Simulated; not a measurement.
CuO

Input file:

```
crystal:
  lattice:
    - [4.2156924503, 0.0, 0.0]
    - [0.0, 4.2156924503, 0.0]
    - [0.0, 0.0, 3.9388020641]
  atoms:
    - { symbol: Cu, position: [0.5, 0.0, 0.5] }
    - { symbol: Cu, position: [0.0, 0.5, 0.5] }
    - { symbol: Cu, position: [0.0, 0.0, 0.0] }
    - { symbol: O, position: [0.0, 0.0, 0.5] }
    - { symbol: O, position: [0.5, 0.0, 0.0] }
    - { symbol: O, position: [0.0, 0.5, 0.0] }
hamiltonian:
  xc: pbe
  pseudopotentials: { kind: paw }
kpoints:
  mp_grid: { grid: [7, 7, 7] }
scf:
  occupations: { method: fermi_dirac, width: 0.05 }
output:
  forces: true
  stress: true
  eigenvalues: true
  write_density: true
  write_potential: true
  elf: true
  volumetric_format: npy
```

Run with:

```sh
dft run input.yaml --threads 2 --pin off --max-ram 5120MiB --backend cpu --events-out ev --progress --plain --runs-dir out
```

Below, planes, directions and counts refer to the conventional cell (a = 4.22 Å, b = 4.22 Å, c = 3.94 Å, α = 90.00°, β = 90.00°, γ = 90.00°).

Space group P4/mmm; a cell that goes back to a database of computed crystals (as listed there, or changed since), not necessarily the ambient phase; computed pressure about −4 GPa in this cell.

Computed with Kohn-Sham DFT of a periodic cell, PBE, built-in PAW.

Core electrons are frozen (PAW), and the valence fields are smoothed inside the atomic spheres.

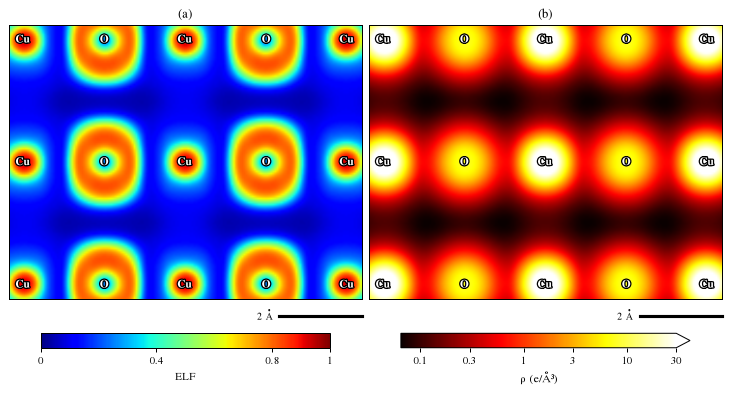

Figure 1. (a) electron localisation function; (b) valence pseudo-density on the (110) plane of the conventional cell.

**What do the fields say about this system?**

Atoms in the plane: Cu and O. Cu–O (1.97 Å): ρ at the midpoint is about 0.63 e/Å³; the ELF peaks at about 0.80 in the valence shell of O, 0.6 Å from its nucleus, and is about 0.20 at the midpoint; no localised pair shows between them. Between the atoms the lowest density in this plane is 0.07 e/Å³. The features right at Cu lie inside the PAW spheres, where the map follows smoothed inner orbitals and isn't to be read closely.

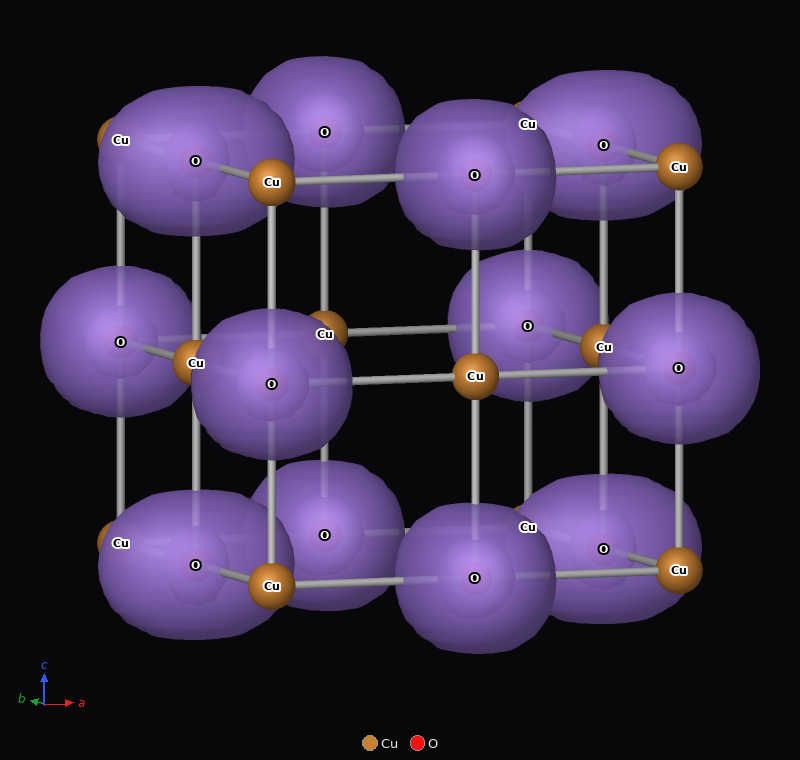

Figure 2. Isosurface of the ELF at 0.7 (purple), seen slightly off an axis. Only the valence region is drawn (cores and ρ < 0.01 e/Å³ removed). Sticks mark near contacts.

**Where are the electrons localised?**

At this value the surface marks out three regions wrapped around O (the valence shell of each), counted in one cell of 6 atoms. Regions shared between cells count once. Along the contacts the grid gives the following. Cu–O (2.11 Å): the ELF peaks at about 0.80 in the valence shell of O, 0.6 Å from its nucleus, and is about 0.15 at the midpoint: no localised pair shows between them.

**Metal or insulator at this level of theory?**

It has no gap at the Fermi level in this calculation; for some compounds with open d or f shells that is a failure of the functional, or of the magnetic order tried, and not a property.

The PBE single point behind this (6 atoms in its input) took 2.3 s (wall time) on 2 threads of Intel Xeon 6975P-C (Granite Rapids), with a peak memory of 0.47 GiB. The host was shared, so the time is rough. The program was a development build.
